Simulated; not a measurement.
BN: several calculations on one system

**1. Relaxation**

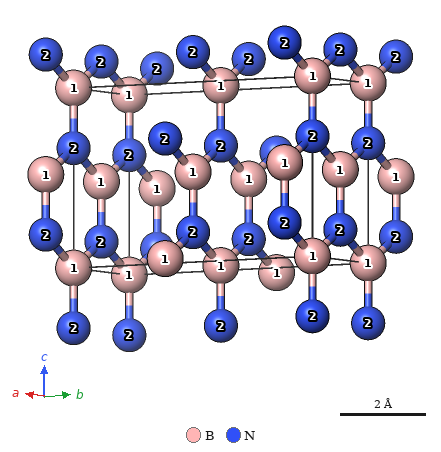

Starting structure of solid BN (set up in Fmm2). The picture is a ball-and-stick view of the conventional cell (4 times the calculation's cell), seen from a free direction. Lengths and directions refer to the drawn axes.

Case: volume × 0.94, shape and atoms relaxed.

All numbers below come from DFT r2SCAN, scalar-relativistic, plane waves, PAW.

The input:
```yaml
crystal:
  lattice:
    - [0.0, 3.3468313775, 2.1403205714]
    - [1.2371766781, 0.0, 2.1403205714]
    - [1.2371766781, 3.3468313775, 0.0]
  atoms:
    - { symbol: B, position: [8.54255e-05, 8.54255e-05, 0.9999145745] }
    - { symbol: "N", position: [0.6666145645, 0.6666145645, 0.3333854355] }
basis:
  ecutwfc: 500
kpoints:
  mp_grid: { grid: [12, 12, 12] }
hamiltonian:
  xc: r2scan
scf:
  occupations: { method: gaussian, width: 0.02 }
output:
  forces: true
  stress: true
  eigenvalues: true
relax:
  adjacent_minimum: "off"
  f_tol: 0.01
  max_steps: 30
  cell: { stress_tol: 0.1, fix: [volume] }
```

Run as
```bash
dft run input.yaml --threads 1 --pin off --max-ram 2560MiB --backend cpu --events-out ev --progress --plain --runs-dir out
```

Q: Predict the outcome.

A: The energy falls by 6.2 meV per atom in 2 accepted moves (3 points after the start). Largest force component: 0.004 eV/Å at the start, 0.0036 eV/Å at the end. The pressure goes from 8.88 to 1.69 GPa. The SCF was repeated once at an unchanged geometry on a basis and grid sized afresh for the cell, which shifted the energy by less than 0.05 meV per atom at most. The atoms keep their places relative to the cell (all moves are under 0.005 Å). The drawn cell changes at constant volume: a 2.474 → 2.499 Å (+1.0 %), b 6.694 → 6.567 Å (−1.9 %), c 4.281 → 4.321 Å (+0.9 %). Near-neighbour distances that change, for instance: B1–N2 1.428 → 1.442 Å. The space group stays Fmm2 (No. 42). The run took 45 s on 1 thread of AMD EPYC 7R43 64-Core Processor (Zen 3), on a shared host, peak memory 0.5 GiB.

The end point in the same view:

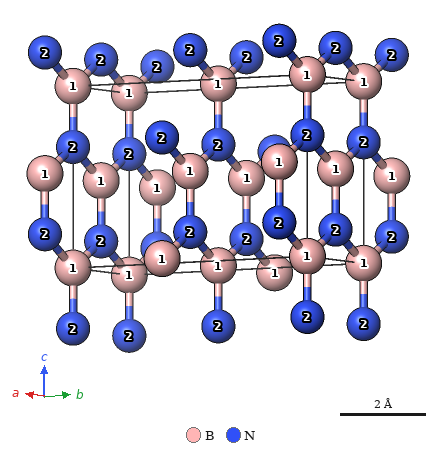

**2. Relaxation**

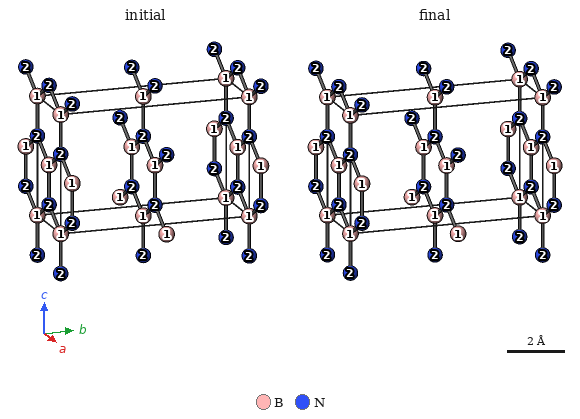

The structure of a crystal of BN (set up in Fmm2) before (left) and after (right) a relaxation, at one scale.

A ball-and-stick model of the conventional cell (4 times the calculation's cell), seen slightly off an axis. Lengths and directions refer to the drawn axes.

Case: volume × 1.03, shape and atoms relaxed.

These are results of DFT r2SCAN, scalar-relativistic, plane waves, PAW, not measurements.

The input:
```yaml
crystal:
  lattice:
    - [0.0, 3.5169087099, 2.1858799853]
    - [1.2631832101, 0.0, 2.1858799853]
    - [1.2631832101, 3.5169087099, 0.0]
  atoms:
    - { symbol: B, position: [7.32539e-05, 7.32539e-05, 0.9999267461] }
    - { symbol: "N", position: [0.6666267361, 0.6666267361, 0.3333732639] }
basis:
  ecutwfc: 500
kpoints:
  mp_grid: { grid: [12, 12, 12] }
hamiltonian:
  xc: r2scan
scf:
  occupations: { method: gaussian, width: 0.02 }
output:
  forces: true
  stress: true
  eigenvalues: true
relax:
  adjacent_minimum: "off"
  f_tol: 0.01
  max_steps: 30
  cell: { stress_tol: 0.1, fix: [volume] }
```

Launched with:
```bash
dft run input.yaml --threads 1 --pin off --max-ram 2560MiB --backend cpu --events-out ev --progress --plain --runs-dir out
```

Describe what moved and what it gained.

No atom moves by more than 0.005 Å relative to the cell. The drawn cell changes at constant volume: a 2.526 → 2.503 Å (−0.9 %), b 7.034 → 7.166 Å (+1.9 %), c 4.372 → 4.332 Å (−0.9 %). Some distances before and after: B1–N2 1.458 → 1.444 Å. The space group stays Fmm2 (No. 42). After 2 accepted moves (3 points after the start) the energy has fallen by 5.5 meV per atom. Largest force component: 0.00016 eV/Å at the start, 0.0017 eV/Å at the end. Pressure: −6.65 GPa at the start and −0.47 GPa at the end. At 1 point the geometry stayed and the basis and grid were re-selected for the new cell (energy shift of less than 0.05 meV per atom at most each time).

**3. A change**

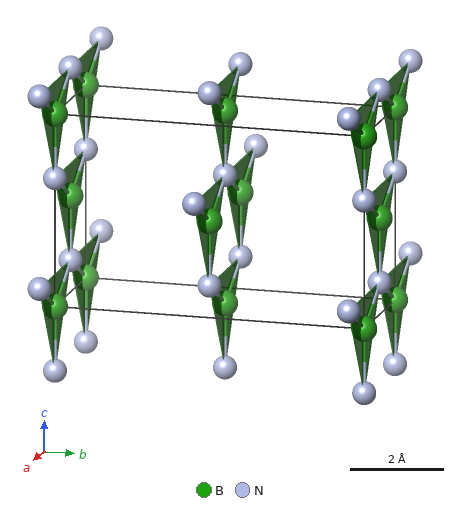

The starting point is solid BN (set up in Fmm2). The picture is a polyhedral view of the conventional cell (4 times the calculation's cell), seen slightly off an axis. Lengths and directions refer to the drawn axes.

Theory: DFT r2SCAN, scalar-relativistic, plane waves, PAW. Set-up: plane-wave cutoff 500 eV; k-point mesh 12 × 12 × 12; occupations gaussian; smearing width 0.02 eV; no spin polarisation.

The variant: The volume is changed by +3.0 %. The cell's shape and the atoms are relaxed at that volume.

Q: Predict the response.

A: The drawn cell changes as follows: a 2.502 → 2.503 Å (0.0 %), b 6.965 → 7.166 Å (+2.9 %), c 4.329 → 4.332 Å (+0.1 %); the volume changes by +3.0 %. The atoms keep their places relative to the cell (all moves are under 0.005 Å). The space group stays Fmm2 (No. 42). The energy changes by less than 1 meV per atom. The pressure goes from 0.0 to −0.5 GPa.

The changed structure in the same view:

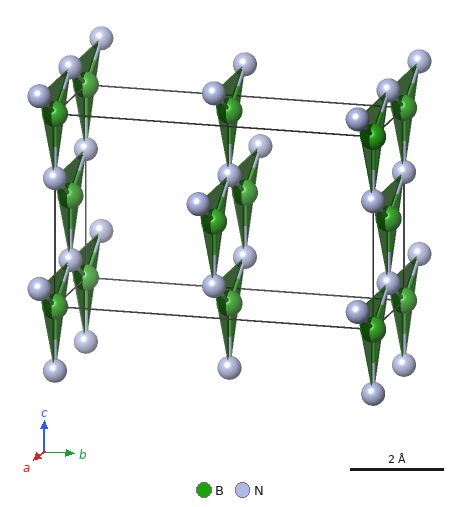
